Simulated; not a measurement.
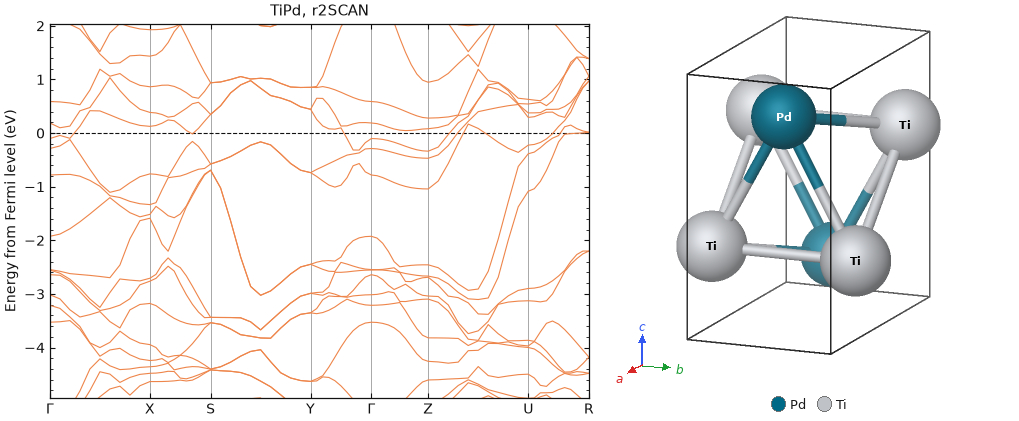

Band structure, beside the structure. Energies are counted from the Fermi level. The path runs straight from each named point to the next.

Structure: TiPd, space group Pmma, 4 atoms in the cell; a = 4.57 Å, b = 2.78 Å, c = 4.88 Å, α = 90.00°, β = 90.00°, γ = 90.00°.

Level of theory: r2SCAN, all-electron LAPW, no spin polarisation, no spin-orbit coupling, 6×10×6 k mesh, Fermi-Dirac smearing of 0.05 eV.

Does this material conduct, going by its bands?

A metal: bands cross the Fermi level along this path.

Which levels at S lie nearest to the Fermi level?

At S the nearest levels lie 0.58 eV below and 0.35 eV above the Fermi level.

The cell comes from a database of computed structures, and whether it is the stable form of this composition wasn't checked. Bands are joined in order of energy, so crossings between the computed points show as kinks or gaps. In reduced coordinates of the cell that was run, X is (0, −0.5, 0), S is (−0.5, −0.5, 0), Y is (−0.5, 0, 0), Z is (0, 0, −0.5), U is (0, −0.5, −0.5) and R is (−0.5, −0.5, −0.5).

Cost: the r2SCAN band structure behind this (4 atoms in its input) needed 62 s of wall time on 2 threads of Arm Neoverse V1, with a peak memory of 0.92 GiB. Launch command: `dft run input.yaml --threads 2 --pin off --max-ram 8192MiB --backend cpu --events-out ev --progress --plain --runs-dir out`. The host was shared with other jobs. The program was a development build.
